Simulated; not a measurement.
**Run report: ZrS, geometry relaxation (part 2 of 2)**

The same run, continued: ZrS (slab, 6 atoms in the cell); DFT, PBE, plane waves, PAW, no spin polarisation; cutoff 420 eV, 8×8×1 k-mesh, Gaussian smearing of 0.1 eV. The structure derives from an entry of the Crystallography Open Database. Some settings of this run were made unusual or wrong on purpose. The input holds or restrains some coordinates.

Geometry of the input (Å; fractional positions):
```
3.6971  0.0000  0.0000
0.0000  3.6971  0.0000
0.0000  0.0000  22.2285
Zr 0.5000  0.5000  0.3824
S  0.0000  0.0000  0.3824
Zr 0.0000  0.0000  0.5000
S  0.5000  0.5000  0.5000
Zr 0.5000  0.5000  0.6176
S  0.0000  0.0000  0.6176
```

Output, continued
```
SCF iter   1: F=—  HF=-15265.088478 eV  |F-HF|=—  |Δ(HF+E_count)|=         —  Δρ=1.46e-3  dr2=6.07e-2  ethr=9.67e-4  p=-0.017 e·Å  D=-1.04e-2 V/Å  ΔV_dip=0.23 eV  dr2_dipole=1.48e-2  V_vac-E_F(+/−)=3.40/3.17 eV  ⟨swp⟩=2.0  Hψ=880  notcnv=0  defer=11
efield: sawtooth ramp at fractional position 0.9800 (handed on by an earlier solve), width 0.0400; the density the first Hamiltonian is built on has a dipole p = -0.017 e·Å; the dipole correction subtracts the counter field D = -1.04e-2 V/Å, which shifts the + side's vacuum level by +0.23 eV against the − side's; the planar-averaged density in the ramp window peaks in size at 3.1e-6 e/Å³
preconditioner: auto → LDOS  [metal: Δε(μ)=0.041 eV  Ē_g=7.475 eV  σ=0.100 eV  W_gap=0.22  n_scr=50 (ndim 8)  ℏωp=11.7 eV  f_vac=0.576  D(μ)=8.95/eV (n_scr^D=60)  β→1.0]
SCF iter   2: F=—  HF=-15265.086103 eV  |F-HF|=—  |Δ(HF+E_count)|=   2.38e-3  Δρ=8.67e-4  dr2=1.49e-2  ethr=1.12e-4  p=-0.015 e·Å  D=-9.13e-3 V/Å  ΔV_dip=0.20 eV  dr2_dipole=5.62e-3  V_vac-E_F(+/−)=3.37/3.17 eV  ⟨swp⟩=2.2  Hψ=743  notcnv=0  defer=11
SCF iter   3: F=—  HF=-15265.085790 eV  |F-HF|=—  |Δ(HF+E_count)|=   3.14e-4  Δρ=5.88e-4  dr2=6.87e-3  ethr=2.77e-5  p=-0.016 e·Å  D=-9.42e-3 V/Å  ΔV_dip=0.21 eV  dr2_dipole=1.23e-3  V_vac-E_F(+/−)=3.37/3.16 eV  ⟨swp⟩=2.1  Hψ=735  notcnv=0  defer=11
SCF iter   4: F=—  HF=-15265.085503 eV  |F-HF|=—  |Δ(HF+E_count)|=   2.87e-4  Δρ=1.52e-4  dr2=4.48e-4  ethr=1.27e-5  p=-0.015 e·Å  D=-8.91e-3 V/Å  ΔV_dip=0.20 eV  dr2_dipole=1.71e-4  V_vac-E_F(+/−)=3.36/3.17 eV  ⟨swp⟩=2.0  Hψ=671  notcnv=0  defer=11
SCF iter   5: F=—  HF=-15265.085459 eV  |F-HF|=—  |Δ(HF+E_count)|=   4.35e-5  Δρ=5.87e-5  dr2=5.80e-5  ethr=8.30e-7  p=-0.015 e·Å  D=-8.98e-3 V/Å  ΔV_dip=0.20 eV  dr2_dipole=2.10e-5  V_vac-E_F(+/−)=3.36/3.16 eV  ⟨swp⟩=2.1  Hψ=773  notcnv=0  defer=11
SCF iter   6: F=-15265.085459 eV  HF=-15265.085462 eV  |F-HF|=3.25e-6  |Δ(HF+E_count)|=   2.73e-6  Δρ=2.10e-5  dr2=4.13e-6  ethr=1.98e-8  p=-0.015 e·Å  D=-9.03e-3 V/Å  ΔV_dip=0.20 eV  dr2_dipole=8.78e-7  V_vac-E_F(+/−)=3.36/3.16 eV  ⟨swp⟩=10.3  Hψ=2408  notcnv=0
SCF 5 converged in 6 iterations: F = -15265.085459 eV  dr2 = 4.13e-6
relax step   5: F+E_penalty+E_count = -15265.08545872 eV  Δ(F+E_penalty+E_count) = -5.371e-3 eV  max|allowed force component| = 2.180e-2 eV/Å  Δτ_max = 0.0345 Å  (6 SCF iters, dr2 threshold 1.07e-5 eV, accepted)
iter 1 solved again at ethr=6.82e-9 eV; its pass at ethr=3.10e-3 eV (dr2=3.68e-6 eV) is discarded
SCF iter   1: F=—  HF=-15265.085379 eV  |F-HF|=—  |Δ(HF+E_count)|=         —  Δρ=2.10e-5  dr2=3.68e-6  ethr=6.82e-9  p=-0.015 e·Å  D=-9.03e-3 V/Å  ΔV_dip=0.20 eV  dr2_dipole=6.28e-7  V_vac-E_F(+/−)=3.36/3.16 eV  ⟨swp⟩=1.0  Hψ=1350  notcnv=0
efield: sawtooth ramp at fractional position 0.9800 (handed on by an earlier solve), width 0.0400; the density the first Hamiltonian is built on has a dipole p = -0.015 e·Å; the dipole correction subtracts the counter field D = -9.03e-3 V/Å, which shifts the + side's vacuum level by +0.20 eV against the − side's; the planar-averaged density in the ramp window peaks in size at 2.4e-6 e/Å³
preconditioner: auto → LDOS  [metal: Δε(μ)=0.043 eV  Ē_g=7.476 eV  σ=0.100 eV  W_gap=0.23  n_scr=50 (ndim 8)  ℏωp=11.7 eV  f_vac=0.576  D(μ)=8.91/eV (n_scr^D=60)  β→1.0]
SCF iter   2: F=—  HF=-15265.085462 eV  |F-HF|=—  |Δ(HF+E_count)|=   8.38e-5  Δρ=1.14e-5  dr2=2.67e-6  ethr=6.82e-9  p=-0.015 e·Å  D=-9.09e-3 V/Å  ΔV_dip=0.20 eV  dr2_dipole=1.13e-6  V_vac-E_F(+/−)=3.36/3.16 eV  ⟨swp⟩=2.0  Hψ=844  notcnv=0
SCF iter   3: F=—  HF=-15265.085462 eV  |F-HF|=—  |Δ(HF+E_count)|=   3.23e-8  Δρ=6.33e-6  dr2=1.31e-6  ethr=4.95e-9  p=-0.015 e·Å  D=-9.13e-3 V/Å  ΔV_dip=0.20 eV  dr2_dipole=5.34e-7  V_vac-E_F(+/−)=3.37/3.16 eV  ⟨swp⟩=1.1  Hψ=486  notcnv=0
SCF iter   4: F=—  HF=-15265.085462 eV  |F-HF|=—  |Δ(HF+E_count)|=   6.13e-9  Δρ=6.09e-6  dr2=2.83e-7  ethr=2.42e-9  p=-0.015 e·Å  D=-9.17e-3 V/Å  ΔV_dip=0.20 eV  dr2_dipole=8.91e-8  V_vac-E_F(+/−)=3.37/3.16 eV  ⟨swp⟩=2.4  Hψ=695  notcnv=0
SCF iter   5: F=-15265.085462 eV  HF=-15265.085462 eV  |F-HF|=2.97e-8  |Δ(HF+E_count)|=   5.20e-8  Δρ=1.02e-6  dr2=2.33e-8  ethr=1.85e-10  p=-0.015 e·Å  D=-9.18e-3 V/Å  ΔV_dip=0.20 eV  dr2_dipole=8.15e-9  V_vac-E_F(+/−)=3.37/3.16 eV  ⟨swp⟩=3.7  Hψ=2249  notcnv=0
SCF 6 converged in 5 iterations: F = -15265.085462 eV  dr2 = 2.33e-8
relax step   6: F+E_penalty+E_count = -15265.08546229 eV  Δ(F+E_penalty+E_count) = -3.571e-6 eV  max|allowed force component| = 2.224e-2 eV/Å  Δτ_max = 0.0000 Å  (5 SCF iters, accepted)
```

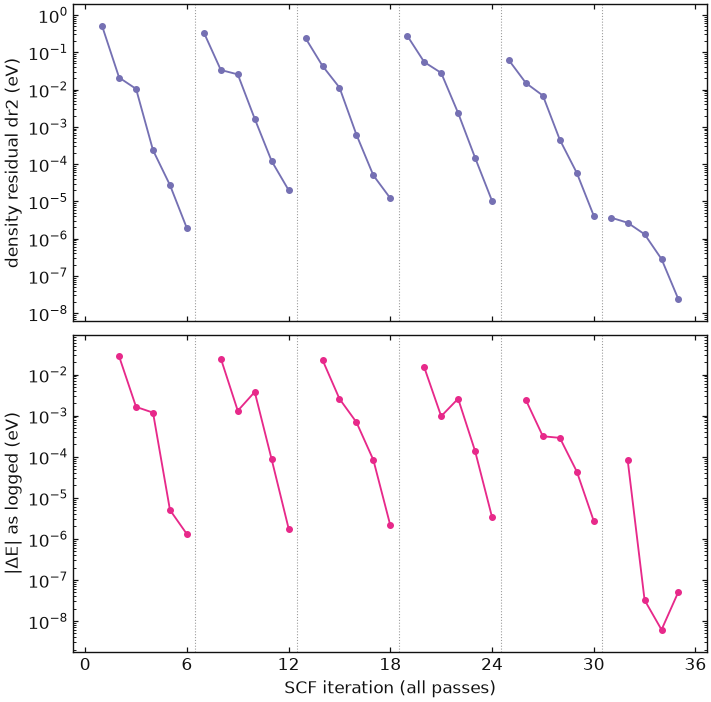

Figure 1. Convergence of the self-consistent field: density residual dr2 and size of the energy change against the SCF iteration. The dotted lines part the SCF passes of the relaxation: geometry steps, rejected trials and re-solves on a re-selected basis. The 6 passes take 5 to 6 iterations each, 35 in all.

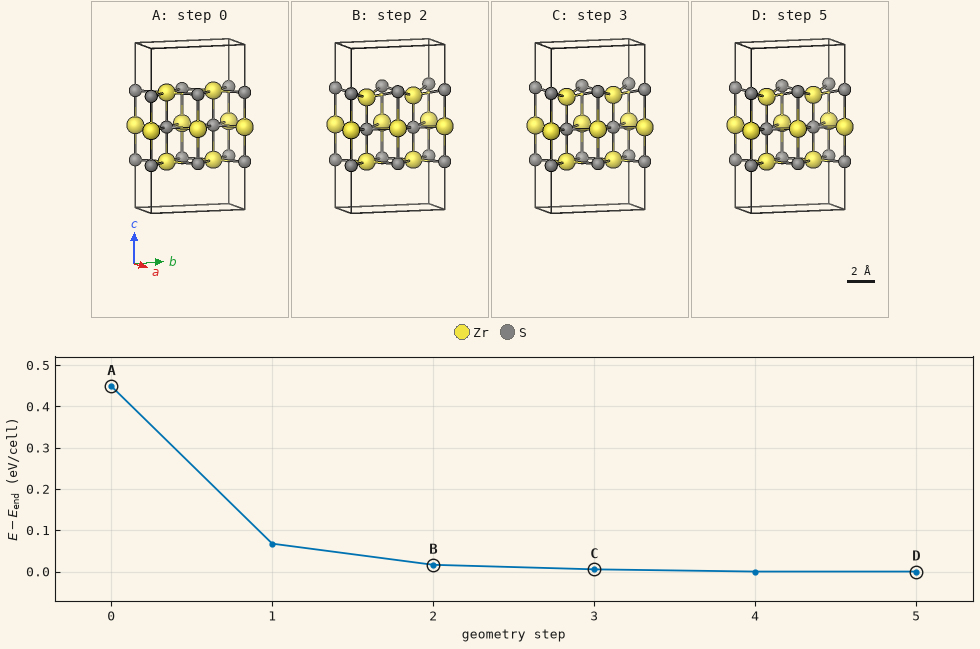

Figure 2. Frames of the restrained relaxation (ball-and-stick view of the 1 × 2 repeat of the cell, with the vacuum cut short, seen slightly off an axis) above the curves, on which the letters mark them (the first geometry is step 0 here and step 1 in the log).

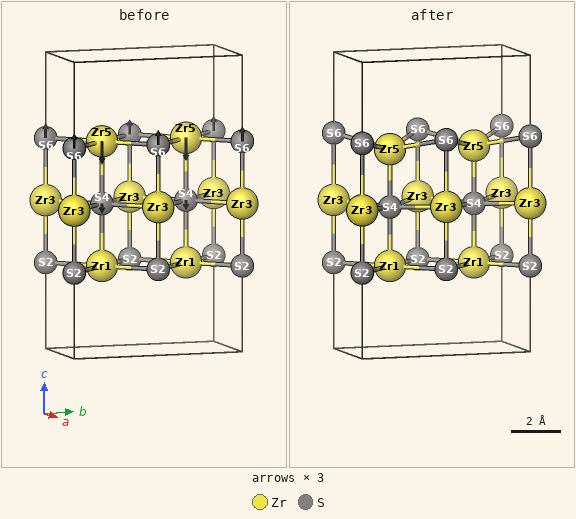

Figure 3. Before (left) and after (right) the restrained relaxation, at one scale (ball-and-stick view of the 1 × 2 repeat of the cell, with the vacuum cut short, seen slightly off an axis). The black arrows give the displacements, magnified 3 times. The largest move is that of Zr5, 0.33 Å. By element the largest moves are Zr 0.33 Å, S 0.21 Å. The lattice vectors keep their values. Among the contacts that change: Zr3–S6 2.614 → 2.814 Å, S4–Zr5 2.614 → 2.429 Å, Zr1–S4 2.614 → 2.473 Å, Zr5–S6 2.614 → 2.669 Å. Among the angles that change: S6–Zr5–S6 180.0° → 156.8°, Zr5–S6–Zr5 180.0° → 156.8°, S4–Zr5–S6 90.0° → 101.6°. The energy falls by 0.449 eV per cell of the calculation in 5 geometry steps. Largest force component left free by the constraints: 1.7 eV/Å at the start, 0.022 eV/Å at the end. (Atoms are counted from 1 in the order of the input.)

```
SCF converged after 5 iterations
Free energy (F): -15265.085462 eV
Harris-Foulkes:  -15265.085462 eV  (|F-HF|=2.97e-8)
Internal energy: -15265.040898 eV  (E = F + TS)
E sigma→0 (E₀):  -15265.063180 eV
Entropy (-TS):   -0.044564 eV (-7.427 meV/atom)
Fermi energy:    3.136511 eV
Dipole field:    D = -0.009277 V/Å  (p = -0.015577 e·Å, saw-weighted, corrected)
Work function:   Φ+ = 3.3671 eV   Φ− = 3.1609 eV
Levels:          The Fermi level and band energies are counted from a zero that moves with the ramp; work functions are not
--- Per-component energies (eV) ---
  E_band       = -827.682188
  E_kinetic    = 1328.166899
  E_local      = -33955.539143  (includes V_loc(G=0)·N_el)
  E_nonlocal   = 323.981795
  E_hartree    = 16285.875723
  E_xc         = -779.673904
  E_vxc        = -839.969134  (∫ρ·V_xc dr)
  E_paw        = -10663.342499  (= ΣΔE_a)
  E_vpaw       = -256.038015  (= ΣTr[D̂ρ^β])
  E_aug_tail   = 0.000111  (compensation charges beyond the density's cutoff)
  E_efield     = 0.000072  (sawtooth field / dipole correction)
  E_vefield    = -0.031157  (∫n·V_field dr)
  E_ewald      = 12195.490047
  E_smearing   = -0.044564  (= −TS)
  E_closure    = -0.000000  (closes the sum)
  Σ components = -15265.085462   (vs F -15265.085462, Δ=0.00e0)
--- Forces (eV/Å), atoms counted from 1 ---
  atom   1  Zr     0.00000000     0.00000000     1.05843893
  atom   2  S     -0.00000000     0.00000000    -1.09977149
  atom   3  Zr     0.00000000    -0.00000000     0.02224097
  atom   4  S      0.00000000    -0.00000000     0.00582296
  atom   5  Zr     0.00000000     0.00000000     0.01654046
  atom   6  S     -0.00000000     0.00000000    -0.00321177
  max |Σ_I F_I| component: 6.01e-5 eV/Å
--- Band table (eV; the first three rows and the last of 15) ---
  k-point 0: bands = ["-46.9958", "-46.7864", "-46.6130", "-25.1610", "-25.0088", "-25.0088", "-24.9707", "-24.8218", "-24.8218", "-24.6830", "-24.6830", "-24.6019", "-12.5309", "-11.7300", "-11.3672", "-3.2790", "-2.2124", "-1.5355", "-1.5355", "-1.4333", "-0.5704", "-0.5704", "-0.3817", "-0.3817", "-0.1322", "0.7462", "1.7503", "2.4187", "2.4187", "2.6072", "2.7470", "3.1632", "3.8793"]
  k-point 1: bands = ["-46.9944", "-46.7848", "-46.6120", "-25.1603", "-25.0403", "-25.0049", "-24.9748", "-24.8497", "-24.8153", "-24.7046", "-24.6833", "-24.5946", "-12.4113", "-11.6252", "-11.2713", "-3.3014", "-2.5757", "-1.8753", "-1.8316", "-1.4960", "-1.3126", "-1.0477", "-1.0360", "-0.6872", "0.5814", "1.3469", "2.1683", "2.4201", "2.4423", "2.8776", "3.2128", "3.7942", "4.1910"]
  k-point 2: bands = ["-46.9911", "-46.7809", "-46.6095", "-25.1626", "-25.1105", "-24.9957", "-24.9951", "-24.9107", "-24.7987", "-24.7440", "-24.6848", "-24.5849", "-12.1026", "-11.3621", "-11.0258", "-3.5985", "-3.3961", "-2.5128", "-2.3996", "-2.2700", "-1.7922", "-1.7837", "-1.4648", "-1.2586", "1.7184", "2.2344", "2.5561", "2.7084", "3.0879", "3.2673", "3.9654", "4.2486", "4.9574"]
  k-point 14: bands = ["-46.9779", "-46.7671", "-46.5970", "-25.1499", "-25.1499", "-25.1225", "-24.9784", "-24.9784", "-24.9127", "-24.7977", "-24.7977", "-24.6094", "-11.9831", "-11.3761", "-10.8925", "-3.1591", "-3.1591", "-2.6036", "-2.0473", "-2.0473", "-1.8497", "-1.8497", "-1.5660", "-0.7233", "0.4896", "0.4896", "3.0930", "3.0930", "3.7203", "4.5050", "5.0688", "5.4544", "5.6332"]
--- Relaxed structure (6 steps of the walk, 6 accepted, 0 SCFs on fresh bases) ---
  F+E_penalty+E_count = -15265.08546229 eV   max|allowed force component| = 2.224e-2 eV/Å
  atoms:
    - { symbol: Zr, position: [0.49999999999999994, 0.49999999999999994, 0.38239162669999993] }
    - { symbol: S, position: [0.0, 0.0, 0.38239162669999993] }
    - { symbol: Zr, position: [5.762173677650495e-19, 0.0, 0.5004932775001905] }
    - { symbol: S, position: [0.49999999999999994, 0.49999999999999994, 0.4936297312759504] }
    - { symbol: Zr, position: [0.49999999999999994, 0.49999999999999994, 0.6029092480688617] }
    - { symbol: S, position: [1.1077628129079255e-17, 0.0, 0.6270915041760196] }
settings of this run that can trade accuracy for cost: basis.ecutrho_ratio < 4. Do not mix this run's numbers with those of runs without the same settings; the input reference describes each key
```

Trajectory as extended XYZ (Å, eV, eV/Å), 6 frames, from step=1 to step=6
```
6
Lattice="3.6971 0.0000 0.0000 0.0000 3.6971 0.0000 0.0000 0.0000 22.2285" Properties=species:S:1:pos:R:3:forces:R:3 step=1 energy=-15264.63623
Zr    1.8486    1.8486    8.5000    0.0000   0.0000   1.6626
S     0.0000    0.0000    8.5000    0.0000   0.0000  -1.3311
Zr    0.0000    0.0000   11.1143    0.0000   0.0000   0.0000
S     1.8486    1.8486   11.1143    0.0000   0.0000   0.0000
Zr    1.8486    1.8486   13.7285    0.0000   0.0000  -1.6626
S     0.0000    0.0000   13.7285    0.0000   0.0000   1.3311
6
Lattice="3.6971 0.0000 0.0000 0.0000 3.6971 0.0000 0.0000 0.0000 22.2285" Properties=species:S:1:pos:R:3:forces:R:3 step=2 energy=-15265.01786
Zr    1.8486    1.8486    8.5000    0.0000   0.0000   1.3422
S     0.0000    0.0000    8.5000    0.0000   0.0000  -1.0154
Zr    0.0000    0.0000   11.1486    0.0000   0.0000   0.1141
S     1.8486    1.8486   11.0623    0.0000   0.0000  -0.2812
Zr    1.8486    1.8486   13.5336    0.0000   0.0000  -0.6383
S     0.0000    0.0000   13.8687    0.0000   0.0000   0.4816
6
Lattice="3.6971 0.0000 0.0000 0.0000 3.6971 0.0000 0.0000 0.0000 22.2285" Properties=species:S:1:pos:R:3:forces:R:3 step=3 energy=-15265.06910
Zr    1.8486    1.8486    8.5000    0.0000   0.0000   0.8887
S     0.0000    0.0000    8.5000    0.0000   0.0000  -0.9810
Zr    0.0000    0.0000   11.1692    0.0000   0.0000  -0.3391
S     1.8486    1.8486   10.9509    0.0000   0.0000  -0.0330
Zr    1.8486    1.8486   13.3588    0.0000   0.0000   0.4542
S     0.0000    0.0000   13.9315    0.0000   0.0000   0.0112
6
Lattice="3.6971 0.0000 0.0000 0.0000 3.6971 0.0000 0.0000 0.0000 22.2285" Properties=species:S:1:pos:R:3:forces:R:3 step=4 energy=-15265.08009
Zr    1.8486    1.8486    8.5000    0.0000   0.0000   1.0355
S     0.0000    0.0000    8.5000    0.0000   0.0000  -1.2406
Zr    0.0000    0.0000   11.0907    0.0000   0.0000   0.1914
S     1.8486    1.8486   10.9572    0.0000   0.0000   0.2166
Zr    1.8486    1.8486   13.3985    0.0000   0.0000  -0.1602
S     0.0000    0.0000   13.9486    0.0000   0.0000  -0.0443
6
Lattice="3.6971 0.0000 0.0000 0.0000 3.6971 0.0000 0.0000 0.0000 22.2285" Properties=species:S:1:pos:R:3:forces:R:3 step=5 energy=-15265.08546
Zr    1.8486    1.8486    8.5000    0.0000   0.0000   1.0594
S     0.0000    0.0000    8.5000    0.0000   0.0000  -1.0995
Zr    0.0000    0.0000   11.1252    0.0000   0.0000   0.0218
S     1.8486    1.8486   10.9727    0.0000   0.0000   0.0058
Zr    1.8486    1.8486   13.4018    0.0000   0.0000   0.0163
S     0.0000    0.0000   13.9393    0.0000   0.0000  -0.0029
6
Lattice="3.6971 0.0000 0.0000 0.0000 3.6971 0.0000 0.0000 0.0000 22.2285" Properties=species:S:1:pos:R:3:forces:R:3 step=6 energy=-15265.08546
Zr    1.8486    1.8486    8.5000    0.0000   0.0000   1.0584
S     0.0000    0.0000    8.5000    0.0000   0.0000  -1.0998
Zr    0.0000    0.0000   11.1252    0.0000   0.0000   0.0222
S     1.8486    1.8486   10.9727    0.0000   0.0000   0.0058
Zr    1.8486    1.8486   13.4018    0.0000   0.0000   0.0165
S     0.0000    0.0000   13.9393    0.0000   0.0000  -0.0032
```

What the run reported

- outcome: converged under the restraints of the input
- electrons treated: 54
- free energy: −15265.0855 eV
- Fermi energy: 3.137 eV
- gap on the k-point mesh: none (metallic)
- final volume: 303.84 Å³
- largest force (length of the vector) at the end, held atoms and coordinates included: 1.100 eV/Å
- wall time: 79 s
- peak memory: 0.44 GiB

Notes

A setting was made wrong on purpose: a density cutoff below the usual four times the waves' (`basis.ecutrho_ratio`). The run converged; whether the setting changed the result can't be told without a sound run beside it. The program warns: the cutoff is below the recommended one.
